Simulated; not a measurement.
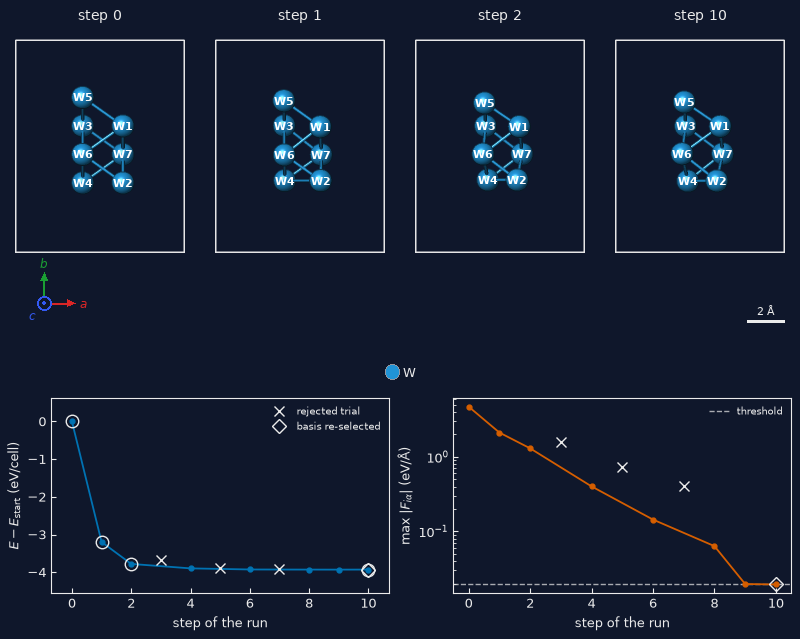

Frames of a relaxation of a wire of composition W, marked on the history of the run. Style: ball-and-stick. Shown: the 2 repeat of the cell, with the vacuum cut short, along the c axis.

Case: wire along [1 1 0], 7 atoms a period.

All numbers below come from DFT PBEsol, scalar-relativistic, plane waves, PAW. (plane-wave cutoff 420 eV; k-point mesh 1 × 1 × 12; occupations gaussian; smearing width 0.05 eV; no spin polarisation; cell relaxed at fixed a, b, alpha, beta, gamma; force threshold 0.02 eV/Å; at most 45 steps)

What happens along the run?

The largest move relative to the centre of the atoms is that of W2, 0.36 Å. Along the periodic axis the drawn cell goes c 8.922 → 8.494 Å (−4.8 %). Some distances before and after: W2–W4 3.154 → 2.665 Å, W1–W5 2.732 → 2.399 Å, W1–W3 3.154 → 2.862 Å, W2–W6 2.732 → 2.442 Å. Among the angles between lasting bonds that change: W3–W6–W4 180.0° → 168.9°, W1–W7–W2 180.0° → 170.1°, W2–W7–W4 70.5° → 63.3°. Over 6 accepted moves (10 points after the start) the energy falls by 3.930 eV per cell of the calculation. The largest force component goes from 4.7 to 0.019 eV/Å. The line search rejected the trial steps at points 3, 5, 7 of the run, counted from 0. At 1 point the geometry stayed and the basis and grid were re-selected for the new cell (energy shift of 1.6 meV per cell of the calculation at most each time). Cost: 2.3 min on 4 threads of Arm Neoverse V1, with other jobs on the host, peak memory 1.2 GiB. Energy changes below include the shifts from bases selected anew. From step 0 to 1: W5 moves most (0.19 Å), energy −3.198 eV per cell of the calculation. From step 1 to 2: W2 moves most (0.20 Å), energy −0.583 eV per cell of the calculation. From step 2 to 10: W4 moves most (0.06 Å), energy −0.149 eV per cell of the calculation.

| step | E − E(0), meV/atom | largest force component, eV/Å | note |
| --- | --- | --- | --- |
| 0 | 0.00 | 4.7290 |  |
| 1 | -456.92 | 2.1227 |  |
| 2 | -540.14 | 1.3045 |  |
| 3 | -524.06 | 1.5942 | rejected |
| 4 | -556.96 | 0.4024 |  |
| 5 | -553.95 | 0.7307 | rejected |
| 6 | -561.17 | 0.1443 |  |
| 7 | -559.75 | 0.4040 | rejected |
| 8 | -561.58 | 0.0636 |  |
| 9 | -561.70 | 0.0197 |  |
| 10 | -561.48 | 0.0194 | same geometry, new basis |

Limits of the set-up: the k-point mesh may be coarse for a cell with partly filled bands.
